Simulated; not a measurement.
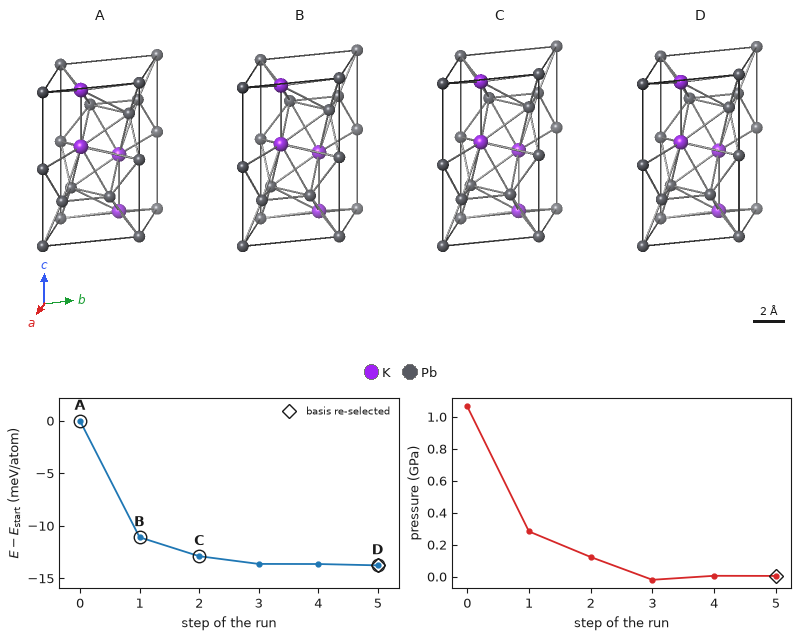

Frames of a relaxation of a crystal of KPb₂ (set up in P6_3/mmc), marked on the history of the run. A ball-and-stick model of the cell of the calculation, seen slightly off an axis.

Computed with DFT PBE, scalar-relativistic, plane waves, PAW.

Input
```yaml
crystal:
  lattice:
    - [6.78105688, 0.0, 0.0]
    - [-3.39052844, 5.87256765, 0.0]
    - [0.0, 0.0, 10.57013416]
  atoms:
    - { symbol: K, position: [0.33333334, 0.66666669, 0.06572476] }
    - { symbol: K, position: [0.66666669, 0.33333334, 0.56572473] }
    - { symbol: K, position: [0.66666669, 0.33333334, 0.93427527] }
    - { symbol: K, position: [0.33333334, 0.66666669, 0.43427524] }
    - { symbol: Pb, position: [0.0, 0.0, 0.0] }
    - { symbol: Pb, position: [0.0, 0.0, 0.5] }
    - { symbol: Pb, position: [0.83141345, 0.6628269, 0.25] }
    - { symbol: Pb, position: [0.16858655, 0.83141345, 0.75] }
    - { symbol: Pb, position: [0.6628269, 0.83141345, 0.75] }
    - { symbol: Pb, position: [0.3371731, 0.16858655, 0.25] }
    - { symbol: Pb, position: [0.83141345, 0.16858655, 0.25] }
    - { symbol: Pb, position: [0.16858655, 0.3371731, 0.75] }
basis:
  ecutwfc: 420
kpoints:
  mp_grid: { grid: [6, 6, 4] }
hamiltonian:
  xc: pbe
scf:
  occupations: { method: gaussian, width: 0.1 }
output:
  forces: true
  stress: true
  eigenvalues: true
relax:
  adjacent_minimum: "off"
  f_tol: 0.01
  max_steps: 80
  cell: { stress_tol: 0.05 }
```

Command:
```bash
dft run input.yaml --threads 1 --pin off --max-ram 2560MiB --backend cpu --events-out ev --progress --plain --runs-dir out
```

**What happens along the run?**

After 4 accepted moves (5 points after the start) the energy has fallen by 13.8 meV per atom. The largest force component goes from 0.081 to 0.0028 eV/Å. The pressure goes from 1.07 to 0.01 GPa. At 1 point the geometry stayed and the basis and grid were re-selected for the new cell (energy shift of 0.1 meV per atom at most each time). The largest moves relative to the cell, 0.037 Å, are those of Pb7, Pb8, Pb9, Pb10, Pb11 and Pb12. Pb7 goes along [1 2 0]. By element the largest moves are Pb 0.037 Å, K 0.016 Å. The drawn cell changes as follows: a = b 6.781 → 6.759 Å (−0.3 %), c 10.570 → 11.134 Å (+5.3 %); the volume changes by +4.7 %. Near-neighbour distances that change, for instance: K1–K4 3.896 → 4.135 Å, K1–Pb12 3.858 → 4.014 Å, Pb5–Pb10 3.302 → 3.391 Å, Pb10–Pb11 3.430 → 3.354 Å. The space group stays P6_3/mmc (No. 194). Cost: 2.9 min on 1 thread of Intel(R) Xeon(R) 6975P-C (Granite Rapids), on a shared host, peak memory 1.1 GiB. From step 0 to 1: Pb atoms move most (0.02 Å), volume +3.2 %, energy −11.1 meV per atom. From step 1 to 2: Pb atoms move most (0.04 Å), volume +1.4 %, energy −1.8 meV per atom. From step 2 to 5: Pb atoms move most (0.02 Å), energy −0.9 meV per atom.
